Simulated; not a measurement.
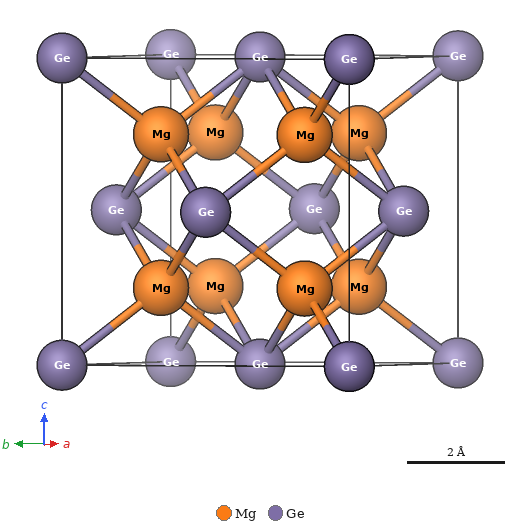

**Figure 1.** The input geometry (ball-and-stick view of the cell 4 times as large as that of the calculation, set on its symmetry axes, seen at an oblique angle).

## Geometry relaxation, with input and output: Mg2Ge

- system: Mg2Ge (3 atoms in the cell)
- method: DFT PBE, scalar-relativistic, plane waves, PAW, no spin polarisation

The structure derives from an entry of the Crystallography Open Database. It belongs to a series of runs on one base structure; here: structure reported for this formula (Fm-3m, No. 225).

Output
```
Engine: dft, x86_64-unknown-linux-gnu
Pseudopotentials: kind: paw
Pseudopotential: Mg, paw, valence charge 10, recommended cutoff 420 eV (normal), Mg.paw
Pseudopotential: Ge, paw, valence charge 14, recommended cutoff 420 eV (normal), Ge.paw
Functional definition: PBE
  parameter kappa = 0.804
  parameter beta = 0.06672455060314922
  exchange = pbe_x(kappa = kappa, mu = beta*pi^2/3)
  correlation = pbe_c(beta = beta)
Crystal: 3 atoms, lattice volume = 64.862 Å³
Basis set: ecut = 420 eV, 1243 PW (Γ), exchange–correlation on 64×64×64 points (8 copies of the dense FFT grid, shifted against one another)
Bands: 21, of which v1, the nominal top of the filled ones, is band 17 counted from 1 (16 counted from 0)
Symmetry: 48 space group operations
Space group: Fm-3m (ITA 225), of the structure as read, at distance tolerance 4.0e-5 Å
k-points: 47 of 1000
Non-local potential: Mg, projectors of the file, l = 0: 3, l = 1: 2, l = 2: 1
Non-local potential: Ge, projectors of the file, l = 0: 2, l = 1: 2, l = 2: 3, l = 3: 1
PAW form: soft (Blöchl's): semilocal exchange-correlation on the pseudo side does not see the compensation charge
PAW one-centre angular grid: Mg, 110 points (default); XC on 64 Gauss nodes
PAW one-centre angular grid: Ge, 590 points (default); XC on 64 Gauss nodes
Initial density: superposition of atomic densities (neutral atoms: chi_scale 0, normalization atom), corrected by the library's trained network
Initial wavefunctions: pseudopotential atomic-orbital guess
Functional: x = pbe(κ = 0.804, μ = 0.2195149727645171), c = pbe(β = 0.06672455060314922)
SCF iter   1: F=—  HF=-8143.421513 eV  |F-HF|=—  |Δ(HF+E_count)|=         —  Δρ=4.65e-3  dr2=3.65e-2  ethr=1.77e-3  ⟨swp⟩=6.2  Hψ=4416  notcnv=0
preconditioner: auto → none  [insulator: Δε(μ)=0.069 eV  Ē_g=7.379 eV  σ=0.010 eV  W_gap=1.00  n_scr=14 (ndim 8)  ℏωp=13.0 eV  f_vac=0.038  D(μ)=0.00/eV (n_scr^D=0)  ε∞_Penn≈4.1]
SCF iter   2: F=—  HF=-8143.411280 eV  |F-HF|=—  |Δ(HF+E_count)|=   1.02e-2  Δρ=1.39e-3  dr2=1.30e-3  ethr=1.07e-4  ⟨swp⟩=2.3  Hψ=1742  notcnv=0
SCF iter   3: F=—  HF=-8143.411249 eV  |F-HF|=—  |Δ(HF+E_count)|=   3.12e-5  Δρ=7.79e-4  dr2=3.23e-4  ethr=3.81e-6  ⟨swp⟩=2.0  Hψ=1598  notcnv=0
SCF iter   4: F=—  HF=-8143.411322 eV  |F-HF|=—  |Δ(HF+E_count)|=   7.38e-5  Δρ=1.86e-4  dr2=2.39e-5  ethr=9.49e-7  ⟨swp⟩=2.0  Hψ=1591  notcnv=0
SCF iter   5: F=—  HF=-8143.411325 eV  |F-HF|=—  |Δ(HF+E_count)|=   2.31e-6  Δρ=1.90e-5  dr2=1.54e-7  ethr=7.04e-8  ⟨swp⟩=2.0  Hψ=1410  notcnv=0
SCF iter   6: F=-8143.411325 eV  HF=-8143.411325 eV  |F-HF|=1.17e-8  |Δ(HF+E_count)|=   2.22e-7  Δρ=3.94e-6  dr2=6.66e-9  ethr=2.94e-10  ⟨swp⟩=9.2  Hψ=6600  notcnv=0
SCF 1 converged in 6 iterations: F = -8143.411325 eV  dr2 = 6.66e-9
  greatest PAW one-centre occupation: 1.000 electrons in one spin orbital (limit 2), on the Mg atom at site 1 (counted from 0), in its partial waves of l = 0
relax step   1: F+E_penalty+E_count = -8143.41132488 eV  Δ(F+E_penalty+E_count) = +0.000e0 eV  max|allowed force component| = 2.159e-17 eV/Å  Δτ_max = 0.0000 Å  P = +1.060 GPa  Ω = 64.862 Å³  (6 SCF iters, dr2 threshold 1.00e-7 eV, accepted)
Crystal: 3 atoms, lattice volume = 66.476 Å³
Basis set: ecut = 420 eV, 1291 PW (Γ), exchange–correlation on 64×64×64 points (8 copies of the dense FFT grid, shifted against one another)
Initial density: handed on by an earlier stage of this run
Initial wavefunctions: those handed on with the density
iter 1 solved again at ethr=1.25e-6 eV; its pass at ethr=3.10e-3 eV (dr2=4.25e-4 eV) is discarded
SCF iter   1: F=—  HF=-8143.415476 eV  |F-HF|=—  |Δ(HF+E_count)|=         —  Δρ=6.77e-4  dr2=4.26e-4  ethr=1.25e-6  ⟨swp⟩=2.0  Hψ=5691  notcnv=0
preconditioner: auto → none  [insulator: Δε(μ)=0.168 eV  Ē_g=7.311 eV  σ=0.010 eV  W_gap=1.00  n_scr=14 (ndim 8)  ℏωp=12.9 eV  f_vac=0.028  D(μ)=0.00/eV (n_scr^D=0)  ε∞_Penn≈4.1]
SCF iter   2: F=—  HF=-8143.415413 eV  |F-HF|=—  |Δ(HF+E_count)|=   6.35e-5  Δρ=3.27e-4  dr2=8.56e-5  ethr=1.25e-6  ⟨swp⟩=1.8  Hψ=1320  notcnv=0
SCF iter   3: F=—  HF=-8143.415404 eV  |F-HF|=—  |Δ(HF+E_count)|=   8.40e-6  Δρ=5.20e-5  dr2=1.87e-6  ethr=2.52e-7  ⟨swp⟩=2.0  Hψ=1175  notcnv=0
SCF iter   4: F=—  HF=-8143.415403 eV  |F-HF|=—  |Δ(HF+E_count)|=   9.16e-7  Δρ=2.39e-5  dr2=3.02e-7  ethr=8.82e-10  ⟨swp⟩=10.1  Hψ=8154  notcnv=0
SCF iter   5: F=-8143.415403 eV  HF=-8143.415403 eV  |F-HF|=4.32e-9  |Δ(HF+E_count)|=   1.80e-8  Δρ=5.87e-6  dr2=1.19e-8  ethr=8.82e-10  ⟨swp⟩=9.3  Hψ=6757  notcnv=0
SCF 2 converged in 5 iterations: F = -8143.415403 eV  dr2 = 1.19e-8
relax step   2: F+E_penalty+E_count = -8143.41540325 eV  Δ(F+E_penalty+E_count) = -4.078e-3 eV  max|allowed force component| = 7.748e-17 eV/Å  Δτ_max = 0.0000 Å  P = -0.202 GPa  Ω = 66.476 Å³  energy of the carried Pulay correction = -1.053e-4 eV  (5 SCF iters, dr2 threshold 3.00e-7 eV, accepted)
Crystal: 3 atoms, lattice volume = 66.212 Å³
iter 1 solved again at ethr=3.54e-8 eV; its pass at ethr=3.10e-3 eV (dr2=1.20e-5 eV) is discarded
SCF iter   1: F=—  HF=-8143.415600 eV  |F-HF|=—  |Δ(HF+E_count)|=         —  Δρ=1.10e-4  dr2=1.12e-5  ethr=3.54e-8  ⟨swp⟩=2.7  Hψ=5205  notcnv=0
preconditioner: auto → none  [insulator: Δε(μ)=0.166 eV  Ē_g=7.330 eV  σ=0.010 eV  W_gap=1.00  n_scr=14 (ndim 8)  ℏωp=12.9 eV  f_vac=0.026  D(μ)=0.00/eV (n_scr^D=0)  ε∞_Penn≈4.1]
SCF iter   2: F=—  HF=-8143.415593 eV  |F-HF|=—  |Δ(HF+E_count)|=   6.87e-6  Δρ=5.16e-5  dr2=2.14e-6  ethr=3.28e-8  ⟨swp⟩=1.7  Hψ=1302  notcnv=0
SCF iter   3: F=-8143.415593 eV  HF=-8143.415593 eV  |F-HF|=6.06e-8  |Δ(HF+E_count)|=   1.69e-7  Δρ=8.11e-6  dr2=4.28e-8  ethr=3.01e-10  ⟨swp⟩=6.5  Hψ=5999  notcnv=0
SCF 3 converged in 3 iterations: F = -8143.415593 eV  dr2 = 4.28e-8
relax step   3: F+E_penalty+E_count = -8143.41559261 eV  Δ(F+E_penalty+E_count) = -1.894e-4 eV  max|allowed force component| = 7.864e-17 eV/Å  Δτ_max = 0.0000 Å  P = -0.006 GPa  Ω = 66.212 Å³  energy of the carried Pulay correction = -8.829e-5 eV  (3 SCF iters, dr2 threshold 1.02e-7 eV, accepted)
Initial wavefunctions: pseudopotential atomic-orbital guess (no wavefunctions were taken with the density)
iter 1 solved again at ethr=5.01e-8 eV; its pass at ethr=3.10e-3 eV (dr2=1.70e-5 eV) is discarded
SCF iter   1: F=—  HF=-8143.412874 eV  |F-HF|=—  |Δ(HF+E_count)|=         —  Δρ=6.09e-4  dr2=6.26e-6  ethr=5.01e-8  ⟨swp⟩=3.1  Hψ=6979  notcnv=0
preconditioner: auto → none  [insulator: Δε(μ)=0.169 eV  Ē_g=7.330 eV  σ=0.010 eV  W_gap=1.00  n_scr=14 (ndim 8)  ℏωp=12.9 eV  f_vac=0.028  D(μ)=0.00/eV (n_scr^D=0)  ε∞_Penn≈4.1]
SCF iter   2: F=—  HF=-8143.414982 eV  |F-HF|=—  |Δ(HF+E_count)|=   2.11e-3  Δρ=3.04e-4  dr2=1.57e-6  ethr=1.84e-8  ⟨swp⟩=2.0  Hψ=1169  notcnv=0
SCF iter   3: F=—  HF=-8143.415619 eV  |F-HF|=—  |Δ(HF+E_count)|=   6.37e-4  Δρ=8.82e-5  dr2=1.73e-7  ethr=4.63e-9  ⟨swp⟩=2.0  Hψ=1175  notcnv=0
SCF iter   4: F=—  HF=-8143.415676 eV  |F-HF|=—  |Δ(HF+E_count)|=   5.69e-5  Δρ=1.05e-5  dr2=6.86e-9  ethr=5.10e-10  ⟨swp⟩=2.0  Hψ=1410  notcnv=0
SCF iter   5: F=—  HF=-8143.415677 eV  |F-HF|=—  |Δ(HF+E_count)|=   7.08e-7  Δρ=9.64e-7  dr2=1.10e-9  ethr=2.02e-11  ⟨swp⟩=2.0  Hψ=1410  notcnv=0
SCF iter   6: F=—  HF=-8143.415677 eV  |F-HF|=—  |Δ(HF+E_count)|=  1.36e-10  Δρ=1.91e-7  dr2=3.02e-11  ethr=3.25e-12  ⟨swp⟩=2.0  Hψ=1410  notcnv=0
SCF iter   7: F=-8143.415677 eV  HF=-8143.415677 eV  |F-HF|=1.82e-12  |Δ(HF+E_count)|=  6.73e-11  Δρ=5.16e-8  dr2=3.34e-12  ethr=1.00e-12  ⟨swp⟩=6.0  Hψ=4126  notcnv=0
SCF 4 converged in 7 iterations: F = -8143.415677 eV  dr2 = 3.34e-12
relax step   4: F+E_penalty+E_count = -8143.41567696 eV  Δ(F+E_penalty+E_count) = -8.435e-5 eV  max|allowed force component| = 8.018e-17 eV/Å  Δτ_max = 0.0000 Å  P = -0.007 GPa  Ω = 66.212 Å³  stress off target by 6.56e-3 GPa  SCF on the basis re-selected at this cell (its energy is not comparable with the rows above)  (7 SCF iters)
```

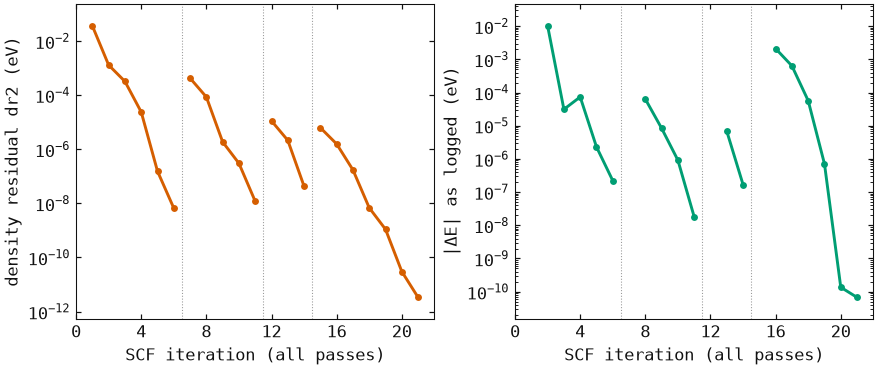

**Figure 2.** Convergence of the self-consistent field: density residual dr2 and size of the energy change against the SCF iteration. The dotted lines part the SCF passes of the relaxation: geometry steps, rejected trials and re-solves on a re-selected basis. The passes take 6, 5, 3 and 7 iterations.

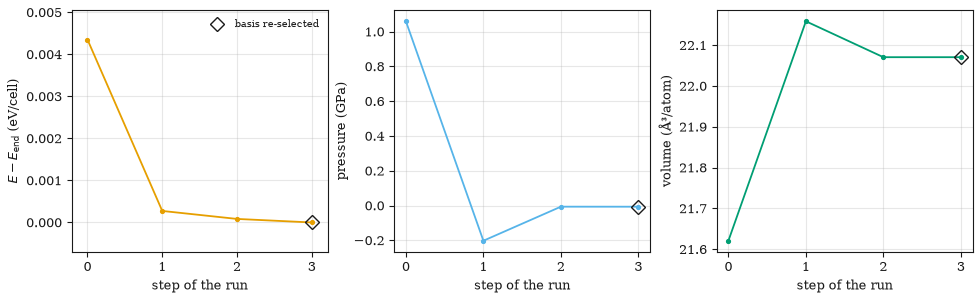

**Figure 3.** Progress of the relaxation, step by step (the first geometry is step 0 here and step 1 in the log).

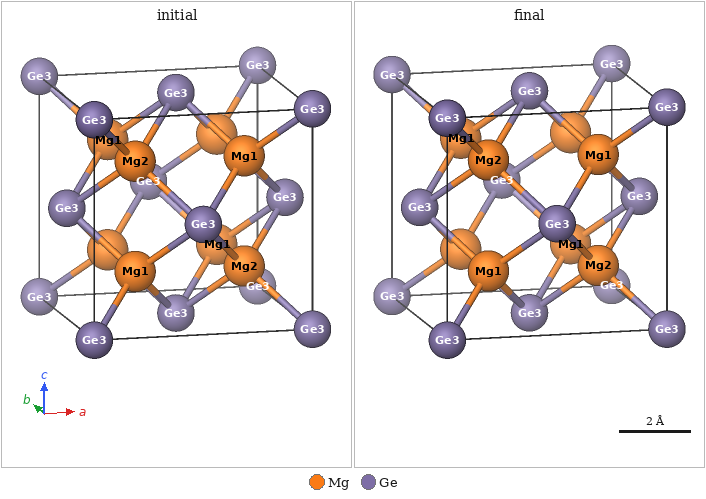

**Figure 4.** Before (left) and after (right) the relaxation, at one scale (ball-and-stick view of the cell 4 times as large as that of the calculation, set on its symmetry axes, seen slightly off an axis). No atom moves by more than 0.005 Å relative to the cell. The drawn cell changes as follows: a = b = c 6.378 → 6.422 Å (+0.7 %); the volume changes by +2.1 %. Among the contacts that change: Mg1–Ge3 2.762 → 2.781 Å. The space group stays Fm-3m (No. 225). Over 2 geometry steps the energy falls by 4.3 meV per cell of the calculation. All forces vanish by symmetry, so only the cell relaxes. Pressure: 1.06 GPa at the start and −0.01 GPa at the end. A last SCF at the same geometry on a re-selected plane-wave basis shifts the energy by −0.1 meV per cell of the calculation. (Atoms are counted from 1 in the order of the input.)

```
basis re-selected at this cell: Δ(F+E_penalty+E_count) = -8.435e-5 eV, ΔP = -0.000 GPa vs the last step (what re-selecting the basis moved, of the pressure what is left beyond the Pulay correction that the steps carried, after the strain that the cell walked since its last selection, with what the two solves' SCF thresholds leave and, on support functions, any second-order correction that the steps lacked; it is no measure of the basis error at this ecutwfc). This SCF's stress stands 6.56e-3 GPa from its target on what of the cell is left free (relax.cell.stress_tol is 5.00e-2 GPa) and its largest allowed force component is 8.02e-17 eV/Å (relax.f_tol is 1.00e-2 eV/Å): within both
SCF converged after 7 iterations
Free energy (F): -8143.415677 eV
Harris-Foulkes:  -8143.415677 eV  (|F-HF|=1.82e-12)
Internal energy: -8143.415677 eV  (E = F + TS)
E sigma→0 (E₀):  -8143.415677 eV
Fermi energy:    6.815662 eV
--- Per-component energies (eV) ---
  E_band       = -858.205139
  E_kinetic    = 262.832763
  E_local      = -5766.193826  (includes V_loc(G=0)·N_el)
  E_nonlocal   = 609.199115
  E_hartree    = 2272.627049
  E_xc         = -133.571794
  E_vxc        = -139.513824  (∫ρ·V_xc dr)
  E_paw        = -2604.944813  (= ΣΔE_a)
  E_vpaw       = -369.783771  (= ΣTr[D̂ρ^β])
  E_aug_tail   = 0.000274  (compensation charges beyond the density's cutoff)
  E_ewald      = -2783.364446
  E_smearing   = -0.000000  (= −TS)
  E_closure    = -0.000000  (closes the sum)
  Σ components = -8143.415677   (vs F -8143.415677, Δ=0.00e0)
--- Forces (eV/Å), atoms counted from 1 ---
  atom   1  Mg     0.00000000     0.00000000     0.00000000
  atom   2  Mg    -0.00000000    -0.00000000    -0.00000000
  atom   3  Ge    -0.00000000     0.00000000    -0.00000000
  max |Σ_I F_I| component: 1.20e-16 eV/Å
--- Stress (GPa, compression-positive) ---
       -0.006563       0.000000      -0.000000
       -0.000000      -0.006563       0.000000
       -0.000000      -0.000000      -0.006563
  P = ⅓ Tr σ = -0.0066 GPa (-0.066 kbar)
--- Band table (eV; the first three rows and the last of 47) ---
  k-point 0: bands = ["-69.3865", "-69.3839", "-36.1455", "-36.1455", "-36.1455", "-36.1327", "-36.1327", "-36.1327", "-16.9359", "-16.9359", "-16.9359", "-16.9194", "-16.9194", "-2.9347", "6.7328", "6.7328", "6.7328", "7.6790", "9.5226", "9.5226", "9.5226"]
  k-point 1: bands = ["-69.3865", "-69.3840", "-36.1452", "-36.1452", "-36.1452", "-36.1331", "-36.1330", "-36.1330", "-16.9359", "-16.9358", "-16.9358", "-16.9193", "-16.9193", "-2.8528", "5.7270", "6.6282", "6.6282", "8.2521", "9.7109", "9.7109", "9.7627"]
  k-point 2: bands = ["-69.3863", "-69.3842", "-36.1443", "-36.1443", "-36.1443", "-36.1341", "-36.1339", "-36.1339", "-16.9359", "-16.9355", "-16.9355", "-16.9193", "-16.9193", "-2.6172", "4.3862", "6.4062", "6.4062", "8.2069", "9.9825", "9.9825", "10.8178"]
  k-point 46: bands = ["-69.3853", "-69.3851", "-36.1481", "-36.1476", "-36.1416", "-36.1368", "-36.1310", "-36.1306", "-16.9361", "-16.9351", "-16.9339", "-16.9196", "-16.9187", "-1.2558", "2.8010", "3.4525", "4.1263", "8.9578", "9.5449", "11.0287", "11.4223"]
--- Relaxed structure (3 steps of the walk, 3 accepted, 1 SCFs on fresh bases) ---
  F+E_penalty+E_count = -8143.41567696 eV   max|allowed force component| = 8.018e-17 eV/Å   (the final SCF, on the basis selected at the relaxed cell)
  cell:  # Å, volume = 66.2116 Å³
    - [5.262563927724975e-34, 3.2109592915503375, 3.2109592915503375]
    - [3.2109592915503375, 1.1464587074015077e-33, 3.2109592915503375]
    - [3.2109592915503375, 3.2109592915503375, 3.988720919501079e-34]
  atoms:
    - { symbol: Mg, position: [0.24999999999999997, 0.24999999999999997, 0.24999999999999997] }
    - { symbol: Mg, position: [0.7499999999999999, 0.7499999999999999, 0.7499999999999999] }
    - { symbol: Ge, position: [-2.6214822346424043e-34, 2.1989415524862645e-34, 1.8314464926953786e-34] }
```

Trajectory as extended XYZ (Å, eV, eV/Å), 4 frames, from step=1 to step=4
```
3
Lattice="0.0000 3.1890 3.1890 3.1890 0.0000 3.1890 3.1890 3.1890 0.0000" Properties=species:S:1:pos:R:3:forces:R:3 step=1 energy=-8143.41133 pressure_GPa=1.06
Mg    1.5945    1.5945    1.5945    0.0000   0.0000   0.0000
Mg    4.7835    4.7835    4.7835    0.0000   0.0000   0.0000
Ge    0.0000    0.0000    0.0000    0.0000   0.0000   0.0000
3
Lattice="0.0000 3.2152 3.2152 3.2152 0.0000 3.2152 3.2152 3.2152 0.0000" Properties=species:S:1:pos:R:3:forces:R:3 step=2 energy=-8143.41540 pressure_GPa=-0.20
Mg    1.6076    1.6076    1.6076    0.0000   0.0000   0.0000
Mg    4.8228    4.8228    4.8228    0.0000   0.0000   0.0000
Ge    0.0000    0.0000    0.0000    0.0000   0.0000   0.0000
3
Lattice="0.0000 3.2110 3.2110 3.2110 0.0000 3.2110 3.2110 3.2110 0.0000" Properties=species:S:1:pos:R:3:forces:R:3 step=3 energy=-8143.41559 pressure_GPa=-0.01
Mg    1.6055    1.6055    1.6055    0.0000   0.0000   0.0000
Mg    4.8164    4.8164    4.8164    0.0000   0.0000   0.0000
Ge    0.0000    0.0000    0.0000    0.0000   0.0000   0.0000
3
Lattice="0.0000 3.2110 3.2110 3.2110 0.0000 3.2110 3.2110 3.2110 0.0000" Properties=species:S:1:pos:R:3:forces:R:3 step=4 energy=-8143.41568 pressure_GPa=-0.01
Mg    1.6055    1.6055    1.6055    0.0000   0.0000   0.0000
Mg    4.8164    4.8164    4.8164    0.0000   0.0000   0.0000
Ge    0.0000    0.0000    0.0000    0.0000   0.0000   0.0000
```

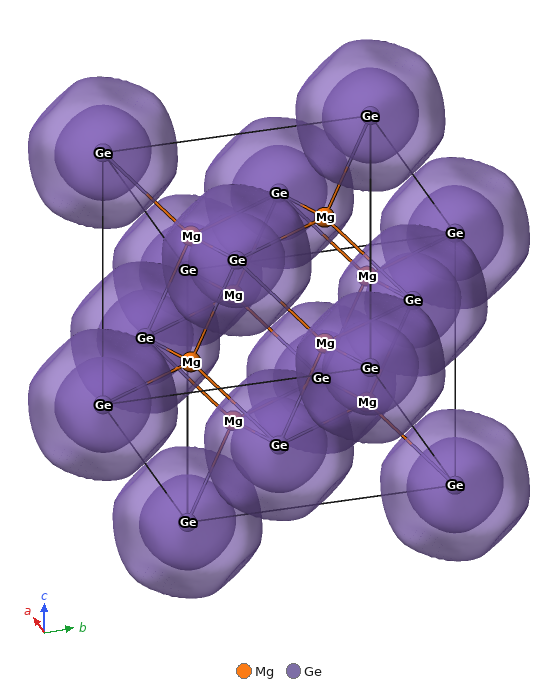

**Figure 5.** Isosurface of the ELF at 0.55 (purple), seen at an oblique angle. Only the valence region is drawn (cores and ρ < 0.01 e/Å³ removed). Sticks mark near contacts. The outline is the cell set on symmetry axes. Values along some short contacts: Mg–Ge (2.78 Å): the ELF is about 0.70 at the midpoint. In a PAW calculation such maps are meaningful between the atoms, not at the nuclei.

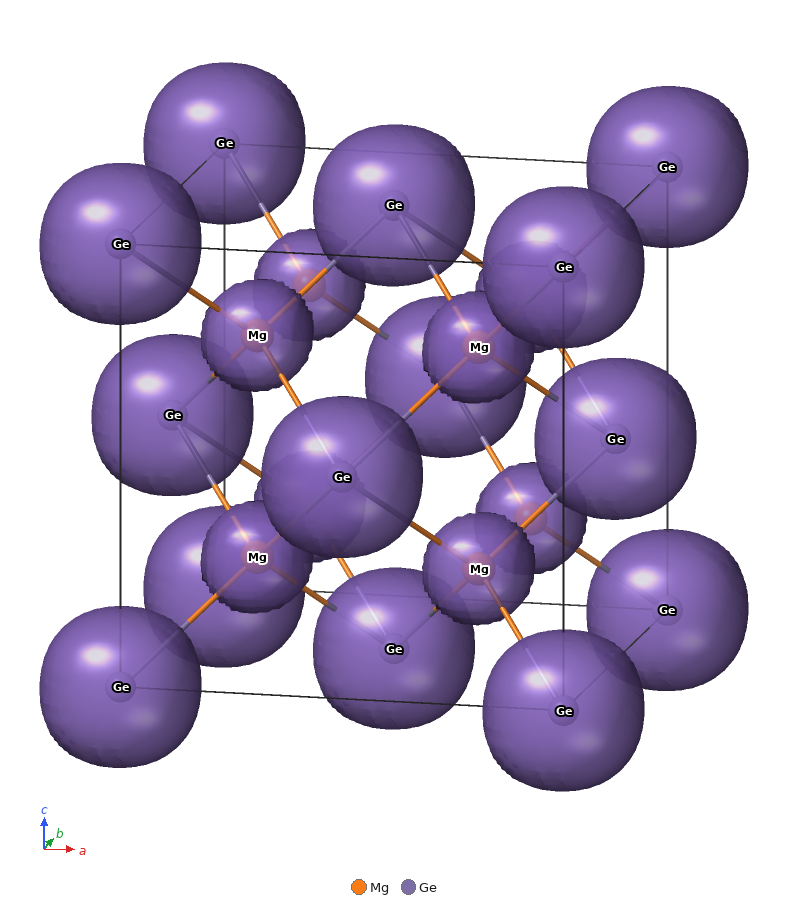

**Figure 6.** Isosurface of the valence electron density at 0.3 e/Å³ (purple), seen slightly off an axis. Sticks mark near contacts. The outline is the cell set on symmetry axes. At this value the density breaks into separate islands; it holds about 80 % of the electrons treated as valence (semicore included). It is pinched off along the Mg–Ge (2.78 Å) contacts. On the grid the lowest density along these lines, outside the cores, is 0.16 e/Å³ (Mg–Ge, 2.78 Å).

This output came from the following input.

The input
```yaml
crystal:
  lattice:
    - [0.0, 3.189, 3.189]
    - [3.189, 0.0, 3.189]
    - [3.189, 3.189, 0.0]
  atoms:
    - { symbol: Mg, position: [0.25, 0.25, 0.25] }
    - { symbol: Mg, position: [0.75, 0.75, 0.75] }
    - { symbol: Ge, position: [0.0, 0.0, 0.0] }
basis:
  ecutwfc: 420
kpoints:
  mp_grid: { grid: [10, 10, 10] }
hamiltonian:
  xc: pbe
scf:
  occupations: { method: gaussian, width: 0.01 }
output:
  forces: true
  stress: true
  eigenvalues: true
  write_density: true
  write_potential: true
  elf: true
  volumetric_format: npy
relax:
  adjacent_minimum: "off"
  f_tol: 0.01
  max_steps: 80
  cell: { stress_tol: 0.05 }
```

Run as:
```bash
dft run input.yaml --threads 1 --pin off --max-ram 2560MiB --backend cpu --events-out ev --progress --plain --runs-dir out
```

Summary

| quantity | value |
| --- | --- |
| outcome | converged |
| space group (tolerance 0.01 Å) | Fm-3m (225) |
| electrons treated | 34 |
| free energy | −8143.4157 eV |
| Fermi energy | 6.816 eV |
| gap on the k-point mesh | 0.17 eV |
| pressure | −0.01 GPa |
| final volume | 66.21 Å³ |
| largest force (length of the vector) at the end | under 0.001 eV/Å |
| final cell | a = 4.541 Å, b = 4.541 Å, c = 4.541 Å, α = 60.00°, β = 60.00°, γ = 60.00° |
| hardware | 1 thread of Intel Xeon (Granite Rapids), 176 GiB of memory available, shared host |
| wall time | 13 s |
| peak memory | 0.4 GiB |
